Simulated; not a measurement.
# AlP: the cost of one run

Computed with an electronic-structure code (DFT LDA, scalar-relativistic, plane waves, PAW, unless a step's input says otherwise).

The COD entry's cell or inner coordinates are ideal or old and differ from later refinements, so a difference from it is no clean test against experiment.

3 further runs of the same task are left out: 3 set aside as unsound or not needed.

### 1 The structure to begin with

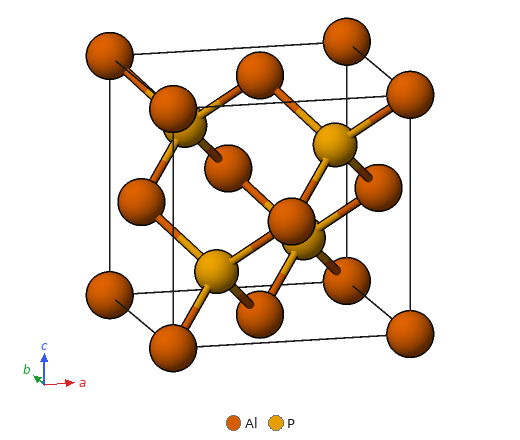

Start, viewed slightly off an axis; aluminium orange, phosphorus amber. Atoms on the faces are drawn again on the opposite ones. The cell drawn here is the conventional one.

As a file:

```cif
data_structure
_symmetry_space_group_name_H-M 'F-43m'
_symmetry_Int_Tables_number 216
_cell_length_a 5.4340
_cell_length_b 5.4340
_cell_length_c 5.4340
_cell_angle_alpha 90.000
_cell_angle_beta 90.000
_cell_angle_gamma 90.000
_cell_volume 160.45
loop_
_atom_site_label
_atom_site_type_symbol
_atom_site_symmetry_multiplicity
_atom_site_Wyckoff_symbol
_atom_site_fract_x
_atom_site_fract_y
_atom_site_fract_z
_atom_site_occupancy
Al1 Al 4 a 0.00000 0.00000 0.00000 1
P1 P 4 c 0.25000 0.25000 0.25000 1
```

It is the result of an earlier relaxation at this level (volume 20.06 Å³/atom; gap on the mesh: 1.42 eV).

### 2 The cell under 20 GPa

At a set pressure the run lowers the enthalpy E + PV, so the energy alone may rise along the way.

input.yaml

```yaml
crystal:
  lattice:
    - [0.0, 2.7169780685, 2.7169780685]
    - [2.7169780685, 0.0, 2.7169780685]
    - [2.7169780685, 2.7169780685, 0.0]
  atoms:
    - { symbol: Al, position: [0.0, 0.0, 0.0] }
    - { symbol: P, position: [0.75, 0.75, 0.75] }
basis:
  ecutwfc: 420
kpoints:
  mp_grid: { grid: [8, 8, 8] }
hamiltonian:
  xc: lda
scf:
  occupations: { method: fixed }
output:
  forces: true
  stress: true
  eigenvalues: true
relax:
  adjacent_minimum: "off"
  f_tol: 0.001
  max_steps: 60
  cell: { stress_tol: 0.02, p_target: 20.0 }
```

On the command line:

```console
$ dft run input.yaml --threads 1 --pin off --max-ram 3072MiB --backend cpu --events-out ev --progress --plain --runs-dir out
```

What time and memory should one allow on 1 thread of AMD EPYC 7R43 (Zen 3), shared host?

About 11 s, with a peak of 0.3 GiB.
